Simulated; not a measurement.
Input of the run:

```yaml
crystal:
  lattice:
    - [-2.33, 2.33, 5.56]
    - [2.33, -2.33, 5.56]
    - [2.33, 2.33, -5.56]
  atoms:
    - { symbol: Hg, position: [0.884, 0.884, 0.0] }
    - { symbol: Hg, position: [0.116, 0.116, 0.0] }
    - { symbol: Br, position: [0.653, 0.653, 0.0] }
    - { symbol: Br, position: [0.347, 0.347, 0.0] }
kpoints:
  mp_grid: { grid: [8, 8, 8] }
  band_path:
    path:
      - [0.0, 0.0, 0.0]
      - [0.0, 0.0, 0.5]
      - [-0.0878076316, 0.0878076316, 0.5]
      - [-0.2939038158, 0.2939038158, 0.2939038158]
      - [0.0, 0.0, 0.0]
      - [0.5, 0.5, -0.5]
      - [0.2939038158, 0.7060961842, -0.2939038158]
      - [0.0, 0.5, 0.0]
    npoints: 8
scf:
  occupations: { method: fermi_dirac, width: 0.05 }
hamiltonian:
  xc: lda
  pseudopotentials: { kind: all_electron, lapw: { basis_error: 0.002 } }
output:
  forces: true
  stress: true
  eigenvalues: true
```

System: HgBr, space group I4/mmm (No. 139), 4 atoms in the primitive cell.

Computed with an electronic-structure code: LDA, all-electron LAPW, no spin polarisation, no spin-orbit coupling, 8×8×8 k mesh.

What does the calculation give for the electronic structure? The path is Γ–X–Y–Σ–Γ–Z–Σ1–N.

The material is gapped. The gap along this path is 1.77 eV and indirect, from the valence-band top between Σ and Γ to the conduction-band bottom between Γ and Z; the smallest direct gap is 2.48 eV, between Γ and Z. At N the top valence band lies only 0.01 eV lower. The top valence band spans 1.2 eV and the lowest conduction band 1.7 eV. The direct gaps are 4.26 eV at Γ, 2.84 eV at N and 4.22 eV at X.

Spin-orbit coupling is left out, which matters for Hg and Br. LDA, GGA and most meta-GGA functionals understate gaps. In reduced coordinates of the cell that was run, X is (0, 0, 0.5), Y is (−0.088, 0.088, 0.5), Σ is (−0.294, 0.294, 0.294), Z is (0.5, 0.5, −0.5), Σ1 is (0.294, 0.706, −0.294) and N is (0, 0.5, 0).

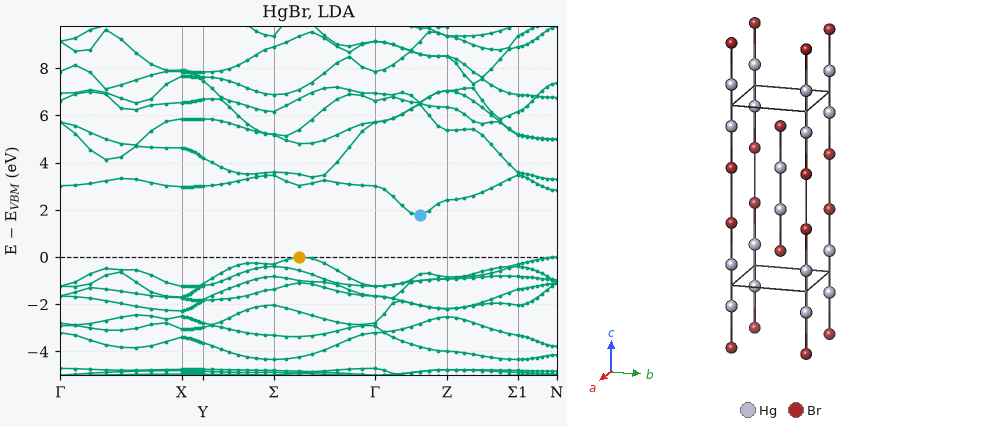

Band structure, beside the structure. Energies are counted from the top of the valence band. The path runs straight from each named point to the next.

Time and hardware: a run of the LDA band structure behind this (4 atoms in its input) took 1.7 min of wall time on 2 threads of Arm Neoverse V1, with a peak memory of 1 GiB. Launch command: `dft run input.yaml --threads 2 --pin off --max-ram 8192MiB --backend cpu --events-out ev --progress --plain --runs-dir out`. The host was shared with other jobs. The program was a development build.
